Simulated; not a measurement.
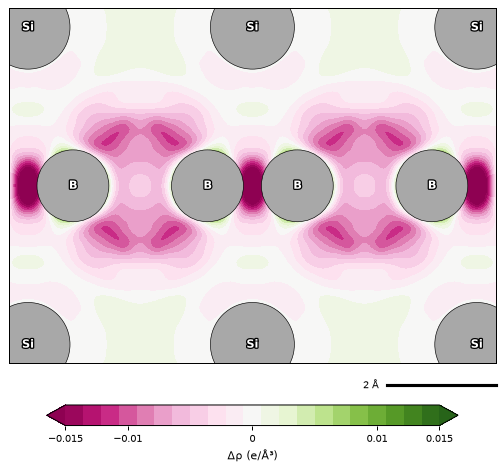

SiB6. Difference of the valence pseudo-densities of two functionals at the same geometry, on the (011) plane of the calculation cell: one of PBE and r2SCAN less the other.

Both computed with an electronic-structure code (plane waves, PAW), on the same k-point mesh. Grey discs cover the atomic cores.

```
CELL_PARAMETERS angstrom
4.13000 0.00000 0.00000
0.00000 4.13000 0.00000
0.00000 0.00000 4.13000
ATOMIC_POSITIONS crystal
Si 0.00000 0.00000 0.00000
B 0.20016 0.50000 0.50000
B 0.50000 0.20016 0.50000
B 0.79984 0.50000 0.50000
B 0.50000 0.79984 0.50000
B 0.50000 0.50000 0.20016
B 0.50000 0.50000 0.79984
```

> Which was subtracted from which, and what does the map show?

It is PBE less r2SCAN. Against r2SCAN, PBE gives less density around B (−0.005 e/Å³ on average at 0.8 Å from the nucleus) and a change of −0.024 e/Å³ at the midpoint of B–B.

Timing: of two timed runs behind this (inputs of 7 atoms), the shorter needed 7.2 s of wall time and the longer 9.1 s, on one thread of Arm Neoverse V1. The hosts were shared with other jobs. The program was a development build.
